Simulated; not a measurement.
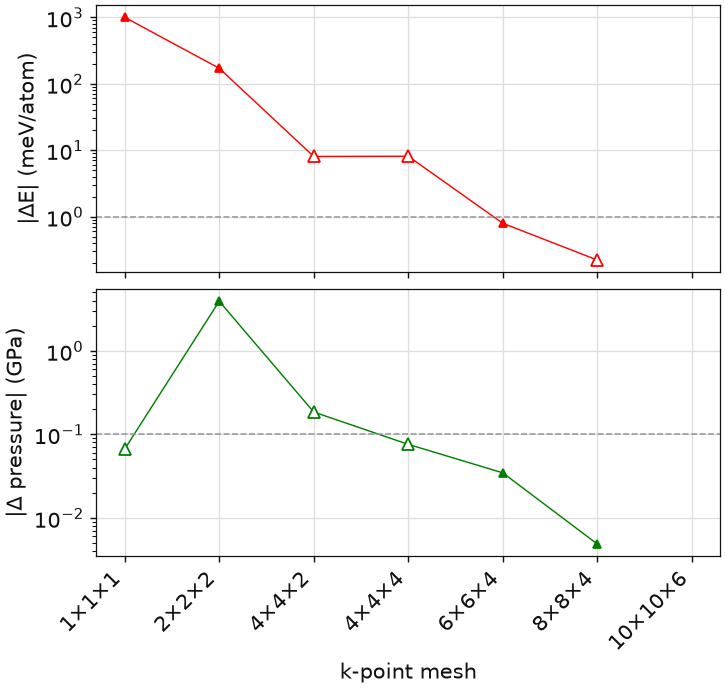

Scan of the k-point mesh.
CuO (P1, 4 atoms in the cell); DFT PBE, scalar-relativistic, plane waves, PAW; cutoff 420 eV, Gaussian smearing of 0.1 eV.
ΔE is the free energy less its value at the densest setting, 10×10×6.
Dashed lines or grey bands mark the tolerance: 1 meV/atom and 0.1 GPa.
On logarithmic panels, open markers lie below the reference value and filled ones above.
The atoms sit off their equilibrium sites.

What is enough for the free energy to 1 meV/atom?

The free energy is within 1 meV/atom of the densest setting's value from 6×6×4 on. It is off by 1000 meV/atom at 1×1×1, 8 meV/atom at 4×4×2 and 8.1 meV/atom at 4×4×4. The system is metallic at this level.

And the pressure, to 0.1 GPa?

The pressure is within 0.1 GPa of the densest setting's value from 4×4×4 on. The agreement at 1×1×1 is by chance. It is off by 0.067 GPa at 1×1×1, 3.9 GPa at 2×2×2 and 0.18 GPa at 4×4×2.

Cost: 7 timed runs behind this (PBE single point; inputs of 4 atoms) took 0.61 to 27 s of wall time each (median 3.4 s), on one thread of Arm Neoverse V2. The hosts were shared with other jobs. The program was a development build.
